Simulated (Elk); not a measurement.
## Energy of SiTe2 along an even scaling of the cell

System: SiTe2 (3 atoms in the cell).
Method: Kohn-Sham DFT of a periodic cell, PBEsol, APW+lo converged, no spin polarisation (Elk 11.2.3 (patched build)).

The 7 runs differ only in the geometry, by an even scaling of the cell at fixed fractional positions. The structure derives from a Materials Project entry.

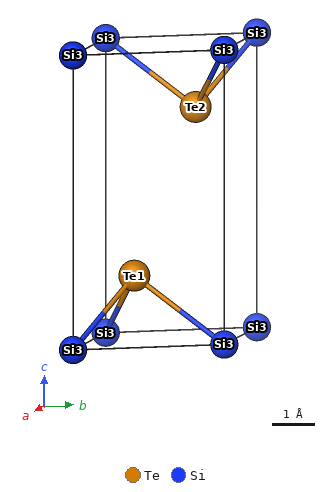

Figure 1. The structure of run 4 (ball-and-stick view of the cell of the calculation, seen slightly off an axis; atoms are numbered from 1 in the order of the input). An atom can appear more than once, as a periodic image.

### Input (elk.in) of run 4
```
tasks
  0

xctype
  22

rgkmax
  10.0

gmaxvr
  20.0

lmaxapw
  10

lmaxo
  10

nrmtscf
  1.5

nxlo
  2

lorbcnd
  .true.

nempty
  8

epspot
  1e-06

epsengy
  1e-05

maxscl
  120

stype
  3

swidth
  0.001837466

tforce
  .true.

sppath
  './'

avec
  7.18184814840 0.00000000000 0.00000000000
  -3.59092407411 6.21966294256 0.00000000000
  0.00000000000 0.00000000000 13.37753450856

atoms
  2
  'Te.in'
  2
  0.6666666667 0.3333333333 0.2265916000   0.000 0.000 0.000
  0.3333333333 0.6666666667 0.7734084000   0.000 0.000 0.000
  'Si.in'
  1
  0.0000000000 0.0000000000 0.0000000000   0.000 0.000 0.000

ngridk
  8 8 4
```

### Species file Te.in of run 4
```
 'Te'                                       : spsymb
 'tellurium'                                : spname
  -52.0000                                  : spzn
   232600.5708                              : spmass
  0.277350E-06    2.6000    40.9670    600    : rminsp, rmt, rmaxsp, nrmt
  17                                        : nstsp
   1   0   1   2.00000  T                   : nsp, lsp, ksp, occsp, spcore
   2   0   1   2.00000  T
   2   1   1   2.00000  T
   2   1   2   4.00000  T
   3   0   1   2.00000  T
   3   1   1   2.00000  T
   3   1   2   4.00000  T
   3   2   2   4.00000  T
   3   2   3   6.00000  T
   4   0   1   2.00000  T
   4   1   1   2.00000  T
   4   1   2   4.00000  T
   4   2   2   4.00000  F
   4   2   3   6.00000  F
   5   0   1   2.00000  F
   5   1   1   2.00000  F
   5   1   2   2.00000  F
   1                                        : apword
    0.1500   0  F                           : apwe0, apwdm, apwve
   0                                        : nlx
   5                                        : nlorb
   0   2                                    : lorbl, lorbord
    0.1500   0  F                           : lorbe0, lorbdm, lorbve
    0.1500   1  F
   1   2                                    : lorbl, lorbord
    0.1500   0  F                           : lorbe0, lorbdm, lorbve
    0.1500   1  F
   2   2                                    : lorbl, lorbord
    0.1500   0  F                           : lorbe0, lorbdm, lorbve
    0.1500   1  F
   2   2                                    : lorbl, lorbord
    0.1500   0  F                           : lorbe0, lorbdm, lorbve
   -1.5022   0  T
   0   2                                    : lorbl, lorbord
    0.1500   0  F                           : lorbe0, lorbdm, lorbve
   -0.5594   0  T
```

### Species file Si.in of run 4
```
 'Si'                                       : spsymb
 'silicon'                                  : spname
  -14.0000                                  : spzn
   51196.73458                              : spmass
  0.534522E-06    2.2000    46.0261    400    : rminsp, rmt, rmaxsp, nrmt
   7                                        : nstsp
   1   0   1   2.00000  T                   : nsp, lsp, ksp, occsp, spcore
   2   0   1   2.00000  T
   2   1   1   2.00000  T
   2   1   2   4.00000  T
   3   0   1   2.00000  F
   3   1   1   1.00000  F
   3   1   2   1.00000  F
   1                                        : apword
    0.1500   0  F                           : apwe0, apwdm, apwve
   0                                        : nlx
  3    : nlorb
   0   2                                    : lorbl, lorbord
    0.1500   0  F                           : lorbe0, lorbdm, lorbve
    0.1500   1  F
   1   2                                    : lorbl, lorbord
    0.1500   0  F                           : lorbe0, lorbdm, lorbve
    0.1500   1  F
   2   2
    0.3000   0  F
    0.3000   1  F
```

Command:
```bash
OMP_NUM_THREADS=4 elk
```

Run 3 has the same physical settings and fractional positions; its lattice vectors (Å) are:
```
   3.774963    0.000000    0.000000
  -1.887482    3.269214    0.000000
   0.000000    0.000000    7.031574
```

### Results, with one run withheld

| run | volume per atom (Å³) | free energy per atom, from the lowest run given (meV) |
| --- | --- | --- |
| 1 | 27.745 | 5.29 |
| 2 | 28.336 | 0.00 |
| 3 | 28.926 | ? |
| 4 | 29.516 | 3.06 |
| 5 | 30.107 | 10.45 |
| 6 | 30.697 | 21.18 |
| 7 | 31.287 | 34.88 |

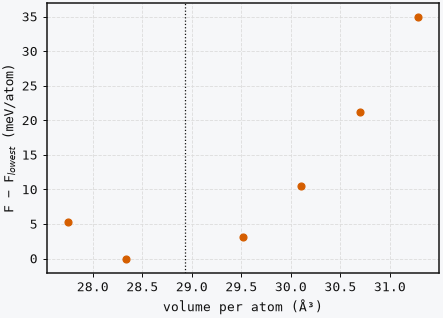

Figure 2. Free energy per atom of the runs given; the dotted line marks run 3.

Fit the runs given and predict run 3.

A cubic polynomial in V^(−2/3) (the Birch–Murnaghan form), fitted to the 6 runs given, misses them by under 0.01 meV per atom. With x = V^(−2/3) − 0.10458 Å⁻², it reads F = 3.5696 − 4244.8 x + 1.0077e+06 x² + 2.734e+06 x³ (meV per atom). At run 3 it gives −0.57 meV per atom, and the run itself gives −0.58. The fit has its minimum at 28.704 Å³ per atom, where V d²F/dV² gives 57.9 GPa. Cell shape and fractional positions are held, so this is the stiffness under even scaling; the relaxed bulk modulus wasn't computed and can be far lower in a crystal of layers, chains or molecules like this one.

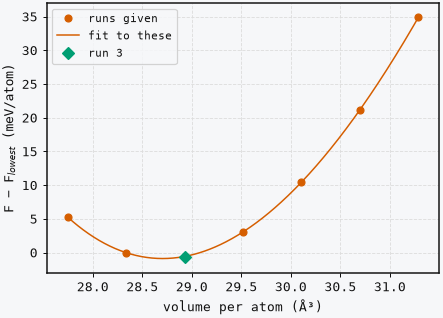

Figure 3. The fit and the withheld run.

### End of the output (run 3)
```
[...]
   atom 1                    :    12.10411409     (  0.1314575976E-02)
 total in muffin-tins        :    112.0523190
 total calculated charge     :    117.9978783
 total charge                :    118.0000000
 error                       :   0.2121650245E-02

┌──────────────────────────────┐
│ Self-consistent loop stopped │
└──────────────────────────────┘

Warning : core states of species 1 leak from the muffin-tin :   0.4035400538E-03

Warning : core states of species 2 leak from the muffin-tin :   0.1314575976E-02

Wrote STATE.OUT

Warning : forces can be off the total's slope at a low rgkmax or by a GGA

Forces :
 species :    1 (Te)
  atom :    1
   Hellmann-Feynman          :    -0.00000000    0.00000000    0.12781712
   IBS                       :     0.00000000   -0.00000000   -0.12274653
   total force               :     0.00000000    0.00000000    0.00507059
   total magnitude           :     0.00507059
  atom :    2
   Hellmann-Feynman          :     0.00000000   -0.00000000   -0.12781712
   IBS                       :    -0.00000000    0.00000000    0.12274653
   total force               :    -0.00000000    0.00000000   -0.00507059
   total magnitude           :     0.00507059
 species :    2 (Si)
  atom :    1
   Hellmann-Feynman          :     0.00000000    0.00000000    0.00000000
   IBS                       :    -0.00000000    0.00000000    0.00000000
   total force               :    -0.00000000    0.00000000    0.00000000
   total magnitude           :     0.00000000
```

The program warns: core states of species 1 leak from the muffin-tin; core states of species 2 leak from the muffin-tin; forces can be off the total's slope: 2 to 8 per cent in diamond at rgkmax 7 and under, 4e-4 Ha/bohr in iron by PBE: check them with a larger rgkmax.

Cost: 7 timed runs behind this (PBEsol equation of state; inputs of 3 atoms) needed 2.9 to 3.3 min of wall time each (median 3 min), on 4 threads of Arm Neoverse N1. The hosts were shared with other jobs, which can slow a run.
